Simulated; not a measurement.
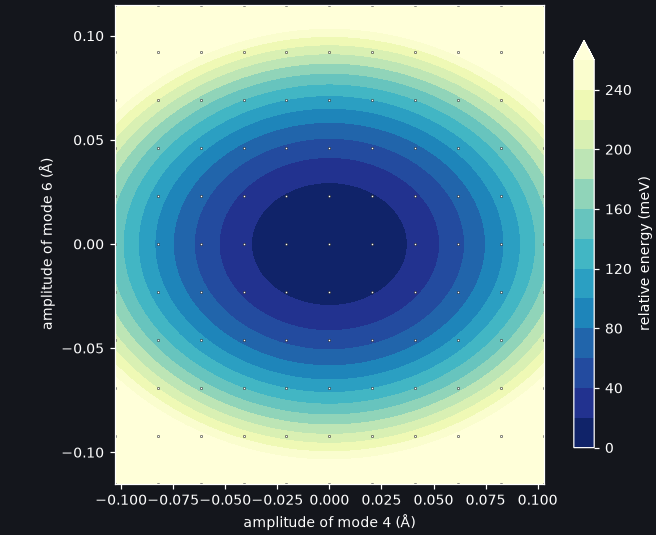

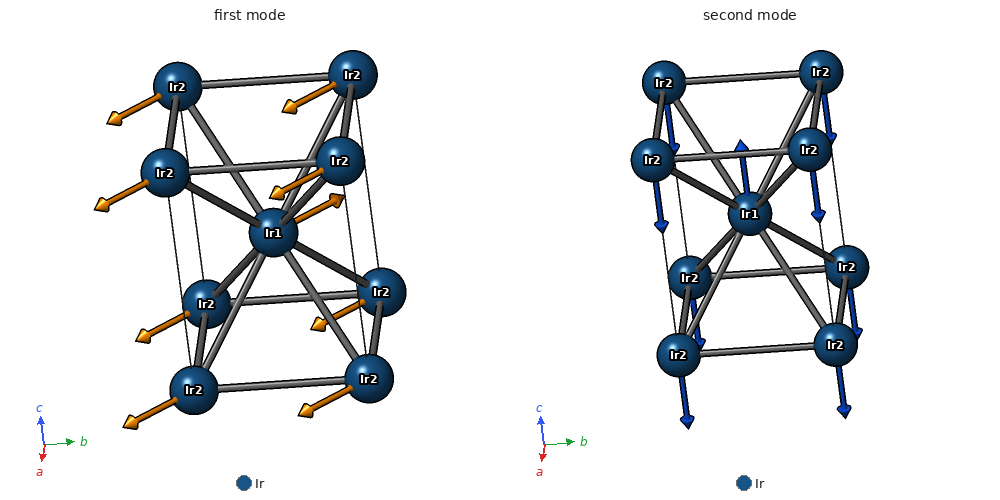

Energy landscape of Ir (Fm-3m, No. 225; 2 atoms in the cell). 
- The energy is mapped over two normal modes frozen in (zone-centre modes of the 2-atom cell of this scan, which folds in the wave vector (0, 1/2, 1/2) of the primitive cell).
- First axis: amplitude of mode 4 (142 cm⁻¹), largest displacement. Second axis: amplitude of mode 6 (179 cm⁻¹), largest displacement.
- Nothing is relaxed (the cell and all other modes fixed).
- The scan uses an 11 × 11 grid; 36 points were computed and 85 follow by symmetry.
- Points are written as (first, second).
- All energies are given in meV per cell relative to the lowest grid point.
- These are results of an electronic-structure code, DFT PBE, scalar-relativistic, plane waves, PAW, not measurements. Settings: cutoff 420 eV, k-mesh 16×16×12 in the order of the run's cell vectors, gaussian smearing 0.15 eV, no spin polarisation.

In the figure: filled contours, dots at the grid points, one colour for all values above the top of the scale. Between grid points the surface is interpolated. The second picture is the structure at the lowest point

> What does the map say about the system?

The lowest grid point is at (0.000 Å, 0.000 Å). No other kind of well shows on this grid. The highest grid point, (−0.103 Å, −0.115 Å), lies 525 meV above the lowest.

The input of one point:

```yaml
crystal:
  lattice:
    - [0.0, -1.9351816027, -1.9351816027]
    - [0.0, 1.9351816027, -1.9351816027]
    - [3.8703632054, 0.0, 0.0]
  atoms:
    - { symbol: Ir, position: [0.5, 0.5, 0.5] }
    - { symbol: Ir, position: [0.0, 0.0, 0.0] }
basis:
  ecutwfc: 420
kpoints:
  mp_grid: { grid: [16, 16, 12] }
hamiltonian:
  xc: pbe
  pseudopotentials: { kind: paw, paw: { folder: soft_1 } }
scf:
  occupations: { method: gaussian, width: 0.15 }
output:
  forces: true
  stress: true
  eigenvalues: true
  write_density: true
  write_potential: true
  elf: true
  volumetric_format: npy
```

Each point was launched as `dft run input.yaml --threads 2 --pin off --max-ram 4096MiB --backend cpu --events-out ev --progress --plain --runs-dir out`. Time for the 36 points that were run: 12 min on 2 threads of Arm Neoverse N1, on a shared host.
